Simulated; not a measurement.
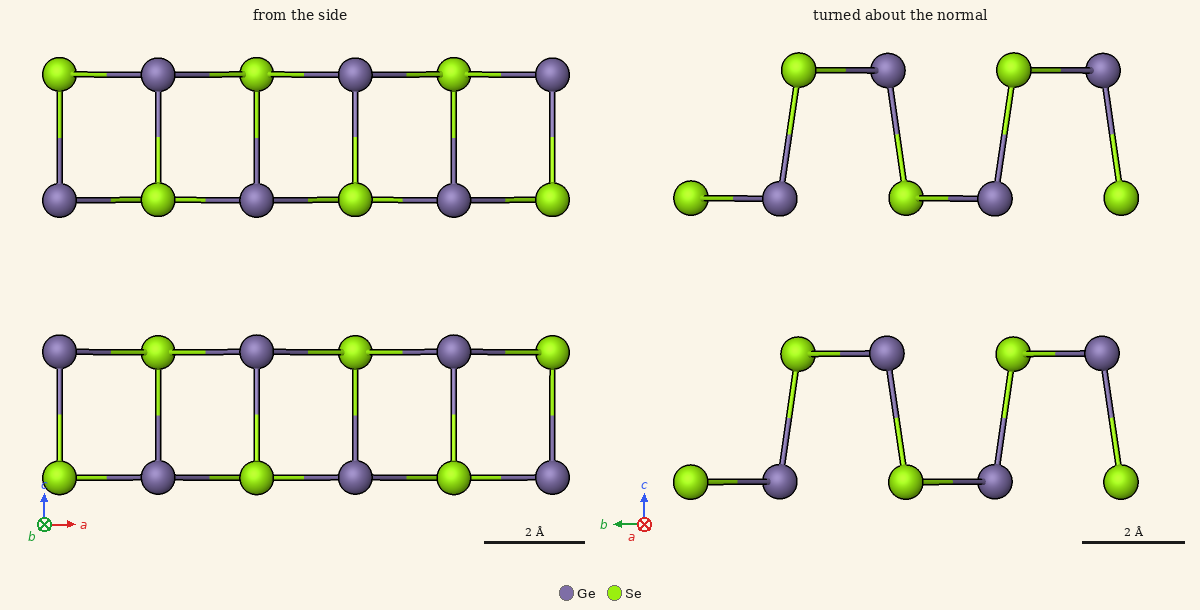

A ball-and-stick picture of a periodic slab, seen from the side and turned about the normal. The surface normal points up in side views; the vacuum is left out. 3×2 cells are drawn in the plane, with atoms at the edges repeated.

The cell holds 4 Ge, 4 Se.

Which species face the vacuum on either side?

Answer. The top face ends in Ge and Se, the bottom face in Ge and Se. The two faces are alike.

How far does the slab extend along the normal?

Answer. About 8 Å from the lowest to the highest atom.

Count the planes and say what each contains, starting at the top.

Answer. Four planes: GeSe / GeSe / GeSe / GeSe.

Source of the structure: a structure based on an entry of the Crystallography Open Database, from which, or from its relaxed cell, a slab was cut. The atoms were relaxed in a fixed cell with DFT PBE+D3(BJ), scalar-relativistic, plane waves, PAW.

The PBE+D3(BJ) relaxation behind this (8 atoms in its input) took 89 s on 4 threads of Intel Xeon 6975P-C (Granite Rapids), with a peak memory of 2.5 GiB. The host was shared, and the program was a development build.
